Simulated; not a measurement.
Consider this structure.

```xyz
32
Lattice="8.7170 0.0000 0.0000 0.0000 8.7170 0.0000 0.0000 0.0000 16.6010" Properties=species:S:1:pos:R:3 pbc="T T T"
Sr    0.0000    0.0000    0.0000
Sr    4.3585    4.3585    0.0000
Sr    1.4723    5.8308    2.4437
Sr    2.8862    1.4723    2.4437
Sr    7.2447    2.8862    2.4437
Sr    5.8308    7.2447    2.4437
Sr    1.4723    2.8862    5.8568
Sr    2.8862    7.2447    5.8568
Sr    7.2447    5.8308    5.8568
Sr    5.8308    1.4723    5.8568
Cd    0.0000    0.0000    4.1502
Cd    4.3585    4.3585    4.1502
Cd    3.3037    7.6622    0.0000
Cd    1.0548    3.3037    0.0000
Cd    5.4133    1.0548    0.0000
Cd    7.6622    5.4133    0.0000
Sr    4.3585    4.3585    8.3005
Sr    0.0000    0.0000    8.3005
Sr    5.8308    1.4723   10.7442
Sr    7.2447    5.8308   10.7442
Sr    2.8862    7.2447   10.7442
Sr    1.4723    2.8862   10.7442
Sr    5.8308    7.2447   14.1573
Sr    7.2447    2.8862   14.1573
Sr    2.8862    1.4723   14.1573
Sr    1.4723    5.8308   14.1573
Cd    4.3585    4.3585   12.4507
Cd    0.0000    0.0000   12.4507
Cd    7.6622    3.3037    8.3005
Cd    5.4133    7.6622    8.3005
Cd    1.0548    5.4133    8.3005
Cd    3.3037    1.0548    8.3005
```

Question: Before looking at a picture, describe the arrangement of atoms.

Answer: The solid is Sr$_{5}$Cd$_{3}$. The atoms follow space group I4/mcm (No. 140); the Bravais lattice is body-centred tetragonal. One cell contains 20 Sr, 12 Cd, 32 atoms in all. Counting contacts within bonding distance, the coordination numbers are Sr 9 to 12 (mean 9.6) and Cd 8 to 9 (mean 8.7).

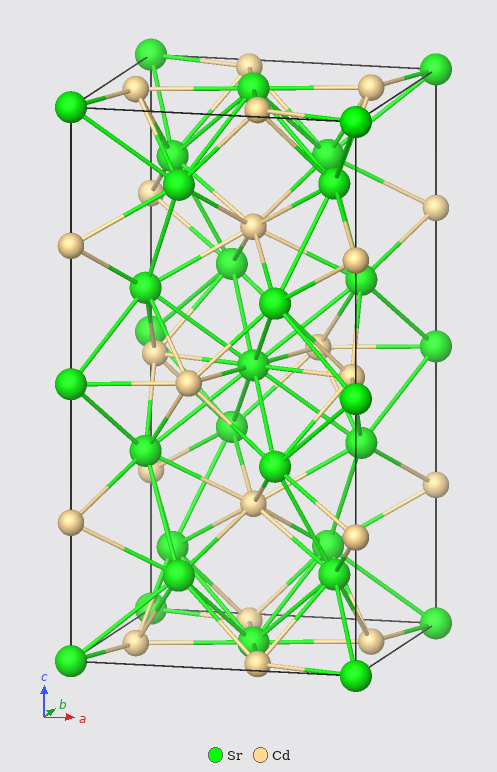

Figure: ball-and-stick view slightly off an axis. The conventional unit cell is drawn as a box.

Provenance: a structure as deposited in the Crystallography Open Database. Earlier steps of the study may have refined or changed the cell and positions. The program was used for an electronic-structure calculation on it.

Cost: the PBE single point behind this (16 atoms in its input) needed 32 s of wall time on 4 threads of Intel Xeon Platinum 8259CL (Skylake/Cascade Lake), with a peak memory of 2.3 GiB. The command was `dft run input.yaml --threads 4 --pin off --max-ram 10240MiB --backend cpu --events-out ev --progress --plain --runs-dir out`. The host was shared, so the time is rough. The program was a development build.
